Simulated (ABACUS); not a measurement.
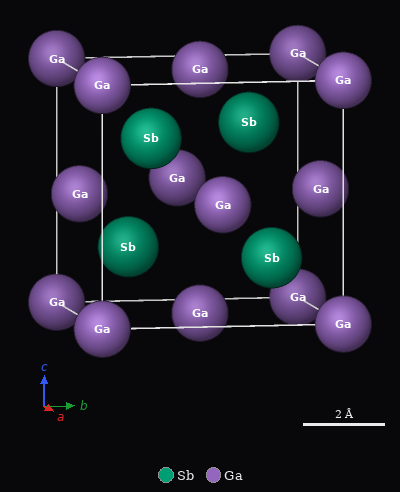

*The input geometry (spheres-only view of the cell 4 times as large as that of the calculation, set on its symmetry axes, seen slightly off an axis).*

Run report: GaSb, geometry relaxation (part 1 of 2)

System: GaSb (F-43m, 2 atoms in the cell).
Method: Kohn-Sham DFT of a periodic cell, SCAN, SG15 ONCV 1.2 PBE, no spin polarisation (ABACUS 3.10.1).

The structure derives from an entry of the Crystallography Open Database.

The program's output
```
ABACUS v3.10.1

               Atomic-orbital Based Ab-initio Computation at UStc

 ------------------------------------------------------------------------------------

 READING GENERAL INFORMATION
                           global_out_dir = OUT.GaSb/
                           global_in_card = INPUT
                               pseudo_dir = ./
                              orbital_dir = ./
                                    DSIZE = 4
                                    GSIZE = 1

 READING UNITCELL INFORMATION
                                    ntype = 2
                  lattice constant (Bohr) = 1.88973
              lattice constant (Angstrom) = 1

 READING ATOM TYPE 1
                               atom label = Sb
                      L=0, number of zeta = 2
                      L=1, number of zeta = 2
                      L=2, number of zeta = 2
             number of atom for this type = 1

 READING ATOM TYPE 2
                               atom label = Ga
                      L=0, number of zeta = 2
                      L=1, number of zeta = 2
                      L=2, number of zeta = 2
             number of atom for this type = 1

                        TOTAL ATOM NUMBER = 2
DIRECT COORDINATES
    atom                   x                   y                   z     mag                  vx                  vy                  vz
taud_Sb1            0.7500000000        0.7500000000        0.7500000000  0.0000        0.0000000000        0.0000000000        0.0000000000
taud_Ga1            0.0000000000        0.0000000000        0.0000000000  0.0000        0.0000000000        0.0000000000        0.0000000000

                          Volume (Bohr^3) = 379.348
                             Volume (A^3) = 56.2136

 Lattice vectors: (Cartesian coordinate: in unit of a_0)
                   +0            +3.04045            +3.04045
             +3.04045                  +0            +3.04045
             +3.04045            +3.04045                  -0
 Reciprocal vectors: (Cartesian coordinate: in unit of 2 pi/a_0)
             -0.16445            +0.16445            +0.16445
             +0.16445            -0.16445            +0.16445
             +0.16445            +0.16445            -0.16445
 The esolver type has been set to : ksdft_lcao

                PAO radial cut off (Bohr) = 10

 Read in pseudopotential file is Sb_ONCV_PBE-1.2.upf
                     pseudopotential type = NC
          exchange-correlation functional = PBE
                 nonlocal core correction = 0
                        valence electrons = 15
                                     lmax = 2
                           number of zeta = 0
                     number of projectors = 6
                           L of projector = 0
                           L of projector = 0
                           L of projector = 1
                           L of projector = 1
                           L of projector = 2
                           L of projector = 2
 XC functional updated to : scan
          exchange-correlation functional = SCAN
                PAO radial cut off (Bohr) = 10

 Read in pseudopotential file is Ga_ONCV_PBE-1.2.upf
                     pseudopotential type = NC
          exchange-correlation functional = PBE
                 nonlocal core correction = 0
                        valence electrons = 13
                                     lmax = 2
                           number of zeta = 0
                     number of projectors = 6
                           L of projector = 0
                           L of projector = 0
                           L of projector = 1
                           L of projector = 1
                           L of projector = 2
                           L of projector = 2
 XC functional updated to : scan
          exchange-correlation functional = SCAN
     initial pseudo atomic orbital number = 0

 SETUP THE ELECTRONS NUMBER
            electron number of element Sb = 15
      total electron number of element Sb = 15
            electron number of element Ga = 13
      total electron number of element Ga = 13
            AUTOSET number of electrons:  = 28
                           occupied bands = 14
                                   NLOCAL = 36
                                   NBANDS = 18
                                   NBANDS = 18
                                   NLOCAL = 36

%%%%%%%%%%%%%%%%%%%%%%%%%%%%%%%%%%%%%%%%%%%%%%%%%%%%%%%%%%%%%%%%%%%%%%%%%%%%%%%%%%%%%%%%%%%%%%%%%%%%%%%%%%
 Warning: the number of valence electrons in pseudopotential > 5 for Sb: [Kr] 4d10 5s2 5p3
 Warning: the number of valence electrons in pseudopotential > 3 for Ga: [Ar] 3d10 4s2 4p1
 Pseudopotentials with additional electrons can yield (more) accurate outcomes, but may be less efficient.
 If you're confident that your chosen pseudopotential is appropriate, you can safely ignore this warning.
%%%%%%%%%%%%%%%%%%%%%%%%%%%%%%%%%%%%%%%%%%%%%%%%%%%%%%%%%%%%%%%%%%%%%%%%%%%%%%%%%%%%%%%%%%%%%%%%%%%%%%%%%%

 SETUP THE PLANE WAVE BASIS
 energy cutoff for charge/potential (unit:Ry) = 400
            fft grid for charge/potential = [ 54, 54, 54 ]
                        fft grid division = [ 2, 2, 2 ]
        big fft grid for charge/potential = [ 27, 27, 27 ]
                                     nbxx = 5103
                                     nrxx = 40824

 SETUP PLANE WAVES FOR CHARGE/POTENTIAL
                    number of plane waves = 51253
                         number of sticks = 1813

 PARALLEL PW FOR CHARGE/POTENTIAL
     PROC   COLUMNS(POT)             PW
        1            454          12815
        2            453          12812
        3            453          12814
        4            453          12812
 --------------- sum -------------------
        4           1813          51253
                            number of |g| = 448
                                  max |g| = 36.1303
                                  min |g| = 0.081131

----------- Double Check Mixing Parameters Begin ------------
mixing_type: broyden
mixing_beta: 0.7
mixing_gg0: 1
mixing_gg0_min: 0.1
mixing_ndim: 8
----------- Double Check Mixing Parameters End ------------

 LATTICE VECTORS: (CARTESIAN COORDINATE: IN UNIT OF A0)
                   +0            +3.04045            +3.04045
             +3.04045                  +0            +3.04045
             +3.04045            +3.04045                  -0
                       right hand lattice = 1
                                   NORM_A = 4.29984
                                   NORM_B = 4.29984
                                   NORM_C = 4.29984
                           ALPHA (DEGREE) = 60
                           BETA  (DEGREE) = 60
                           GAMMA (DEGREE) = 60

 The lattice vectors have been changed (STRU_SIMPLE.cif)

(for optimal symmetric configuration:)
                             BRAVAIS TYPE = 3
                     BRAVAIS LATTICE NAME = 03. Cubic F (face-centered)
                                    ibrav = 3
                                    IBRAV = 3
                                  BRAVAIS = FACE CENTERED CUBIC
                       LATTICE CONSTANT A = 6.08089
Original cell was already a primitive cell.
                        ROTATION MATRICES = 48
              PURE POINT GROUP OPERATIONS = 24
                   SPACE GROUP OPERATIONS = 24
                                       C2 = 3
                                       C3 = 8
                                       C4 = 0
                                       C6 = 0
                                       S1 = 6
                                       S3 = 0
                                       S4 = 6
                                       S6 = 0
                              POINT GROUP = T_d
                                       C2 = 3
                                       C3 = 8
                                       C4 = 0
                                       C6 = 0
                                       S1 = 6
                                       S3 = 0
                                       S4 = 6
                                       S6 = 0
               POINT GROUP IN SPACE GROUP = T_d

 SETUP K-POINTS
                                    nspin = 1
                   Input type of k points = Monkhorst-Pack(Gamma)
                                   nkstot = 216
                       right hand lattice = 1
(for reciprocal lattice: )
                             BRAVAIS TYPE = 2
                     BRAVAIS LATTICE NAME = 02. Cubic I (body-centered)
                                    ibrav = 2
                       right hand lattice = 1
(for k-lattice: )
                             BRAVAIS TYPE = 2
                     BRAVAIS LATTICE NAME = 02. Cubic I (body-centered)
                                    ibrav = 2
                       right hand lattice = 1
                        ROTATION MATRICES = 48
                               nkstot_ibz = 16
K-POINTS REDUCTION ACCORDING TO SYMMETRY
     IBZ    DIRECT_X    DIRECT_Y    DIRECT_Z  WEIGHT  ibz2bz
       1  0.00000000  0.00000000  0.00000000  0.0046       0
       2  0.16666667  0.16666667  0.16666667  0.0370       1
       3  0.33333333  0.33333333  0.33333333  0.0370       2
       4  0.50000000  0.50000000  0.50000000  0.0185       3
       5  0.16666667  0.16666667  0.00000000  0.0278       7
       6  0.33333333  0.33333333  0.16666667  0.1111       8
       7  0.50000000  0.50000000  0.33333333  0.1111       9
       8  0.50000000  0.33333333  0.33333333  0.1111      10
       9  0.33333333  0.16666667  0.16666667  0.0556      11
      10  0.33333333  0.33333333  0.00000000  0.0278      14
      11  0.50000000  0.50000000  0.16666667  0.1111      15
      12 -0.33333333  0.33333333  0.33333333  0.0556      16
      13  0.50000000  0.50000000  0.00000000  0.0139      21
      14  0.50000000  0.33333333  0.16666667  0.1111      51
      15  0.50000000  0.33333333 -0.33333333  0.1111      52
      16  0.50000000  0.33333333 -0.16666667  0.0556      58

                               nkstot now = 16
[... K-POINTS DIRECT COORDINATES: 16 rows ...]

           k-point number in this process = 16
       minimum distributed K point number = 16
[... stars of the k points ...]

[... K-POINTS CARTESIAN COORDINATES: 16 rows ...]

[... K-POINTS DIRECT COORDINATES: 16 rows ...]

 SETUP PLANE WAVES FOR WAVE FUNCTIONS
     energy cutoff for wavefunc (unit:Ry) = 100
              fft grid for wave functions = [ 54, 54, 54 ]
                    number of plane waves = 7799
                         number of sticks = 511

 PARALLEL PW FOR WAVE FUNCTIONS
     PROC   COLUMNS(POT)             PW
        1            128           1950
        2            128           1951
        3            128           1951
        4            127           1947
 --------------- sum -------------------
        4            511           7799

 SET NONLOCAL PSEUDOPOTENTIAL PROJECTORS
 SET NONLOCAL PSEUDOPOTENTIAL PROJECTORS
 max number of nonlocal projetors among all species is 6

 -------------------------------------------
 SELF-CONSISTENT
 -------------------------------------------

 SETUP SEARCHING RADIUS FOR PROGRAM TO SEARCH ADJACENT ATOMS
                  longest orb rcut (Bohr) = 8
   longest nonlocal projector rcut (Bohr) = 3.62
                     search radius (Bohr) = 23.2
              searching radius is (Bohr)) = 23.2
         searching radius unit is (Bohr)) = 1.89
                         PeriodicBoundary = 1
                        Radius(unit:lat0) = 12.3
                                   glayer = [ 5, 5, 5 ]
                             glayer_minus = [ 4, 4, 4 ]

Find the coordinate range of the input atom(unit:lat0).
                                  min_tau = [ -24.3, -24.3, -24.3 ]
                                  max_tau = [ 28.9, 28.9, 28.9 ]
                                BoxNumber = [ 9, 9, 9 ]

 SETUP EXTENDED REAL SPACE GRID FOR GRID INTEGRATION
                          real space grid = [ 54, 54, 54 ]
                 big cell numbers in grid = [ 27, 27, 27 ]
             meshcell numbers in big cell = [ 2, 2, 2 ]
                        extended fft grid = [ 33, 33, 33 ]
                dimension of extened grid = [ 94, 94, 94 ]
                            UnitCellTotal = 125
              Atom number in sub-FFT-grid = 2
    Local orbitals number in sub-FFT-grid = 36
                                ParaV.nnr = 26244
                                 init_chg = atomic

 LCAO ALGORITHM --------------- ION=   1  ELEC=   1--------------------------------

 Density error is 0.0426259069168
----------------------------------------------------------
     Energy           Rydberg                 eV
----------------------------------------------------------
 E_KohnSham     -270.5513677966      -3681.0402037273
 E_Harris       -270.0704726177      -3674.4972891540
 E_Fermi        0.6739655805         9.1697721503
----------------------------------------------------------

 LCAO ALGORITHM --------------- ION=   1  ELEC=   2--------------------------------

 Density error is 0.0110602787625
----------------------------------------------------------
     Energy           Rydberg                 eV
----------------------------------------------------------
 E_KohnSham     -270.7624531223      -3683.9121669207
 E_Harris       -269.7966664523      -3670.7719651563
 E_Fermi        0.6881944722         9.3633661540
----------------------------------------------------------

 LCAO ALGORITHM --------------- ION=   1  ELEC=   3--------------------------------

 Density error is 0.00531535923837
----------------------------------------------------------
     Energy           Rydberg                 eV
----------------------------------------------------------
 E_KohnSham     -270.7616763550      -3683.9015984593
 E_Harris       -270.4799846741      -3680.0689865199
 E_Fermi        0.6796391992         9.2469656939
----------------------------------------------------------

 LCAO ALGORITHM --------------- ION=   1  ELEC=   4--------------------------------

 Density error is 0.00234345503072
----------------------------------------------------------
     Energy           Rydberg                 eV
----------------------------------------------------------
 E_KohnSham     -270.7619780866      -3683.9057037285
 E_Harris       -270.7816919447      -3684.1739245282
 E_Fermi        0.6839798968         9.3060239136
----------------------------------------------------------

 LCAO ALGORITHM --------------- ION=   1  ELEC=   5--------------------------------

 Density error is 0.00102891093043
----------------------------------------------------------
     Energy           Rydberg                 eV
----------------------------------------------------------
 E_KohnSham     -270.7619738553      -3683.9056461585
 E_Harris       -270.7712291472      -3684.0315708652
 E_Fermi        0.6842132980         9.3091994995
----------------------------------------------------------

 LCAO ALGORITHM --------------- ION=   1  ELEC=   6--------------------------------

 Density error is 0.000189171506145
----------------------------------------------------------
     Energy           Rydberg                 eV
----------------------------------------------------------
 E_KohnSham     -270.7619760503      -3683.9056760236
 E_Harris       -270.7716140245      -3684.0368073897
 E_Fermi        0.6843351024         9.3108567334
----------------------------------------------------------

 LCAO ALGORITHM --------------- ION=   1  ELEC=   7--------------------------------

 Density error is 9.54049195315e-05
----------------------------------------------------------
     Energy           Rydberg                 eV
----------------------------------------------------------
 E_KohnSham     -270.7619759415      -3683.9056745433
 E_Harris       -270.7655350946      -3683.9540993056
 E_Fermi        0.6842412334         9.3095795808
----------------------------------------------------------

 LCAO ALGORITHM --------------- ION=   1  ELEC=   8--------------------------------

 Density error is 9.82468985198e-06
----------------------------------------------------------
     Energy           Rydberg                 eV
----------------------------------------------------------
 E_KohnSham     -270.7619759909      -3683.9056752159
 E_Harris       -270.7623578438      -3683.9108705913
 E_Fermi        0.6841996497         9.3090138060
```
